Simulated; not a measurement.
```
CELL_PARAMETERS angstrom
3.82056 0.00000 0.00000
0.00000 3.82056 0.00000
0.00000 0.00000 42.05620
ATOMIC_POSITIONS crystal
Sn 0.50000 0.00000 0.41475
O 0.00000 0.00000 0.44270
O 0.50000 0.50000 0.44270
Sn 0.00000 0.50000 0.47057
Sn 0.50000 0.00000 0.52943
O 0.00000 0.00000 0.55730
O 0.50000 0.50000 0.55730
Sn 0.00000 0.50000 0.58525
```

All numbers below come from an electronic-structure code, DFT PBE+D3(BJ), scalar-relativistic, plane waves, PAW.

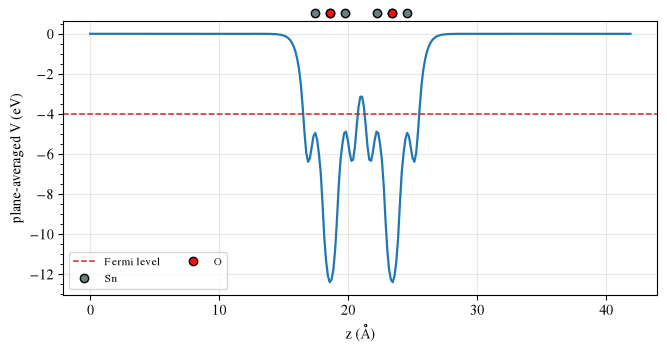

SnO (slab). Plane average of the electrostatic potential energy of an electron across the slab. Circles mark the heights of the atoms.

Core electrons are frozen (PAW), and the valence fields are smoothed inside the atomic spheres.

How far above the Fermi level of the calculation is the vacuum level?

Answer. 4.0 eV. The slab has a gap, so where the Fermi level lies in it, or at its edge, is a convention, and this isn't a work function in the metallic sense.

How thick is the slab, and how wide the vacuum?

Answer. The outermost nuclei are 7.2 Å apart, in 6 atomic planes; the rest of the cell's height, 34.9 Å, is vacuum.

The PBE+D3(BJ) relaxation behind this (8 atoms in its input) took 2.4 min (wall time) on 2 threads of Arm Neoverse V2, with a peak memory of 1.1 GiB. Launch command: `dft run input.yaml --threads 2 --pin off --max-ram 5120MiB --backend cpu --events-out ev --progress --plain --runs-dir out`. The host was shared with other jobs. The program was a development build.
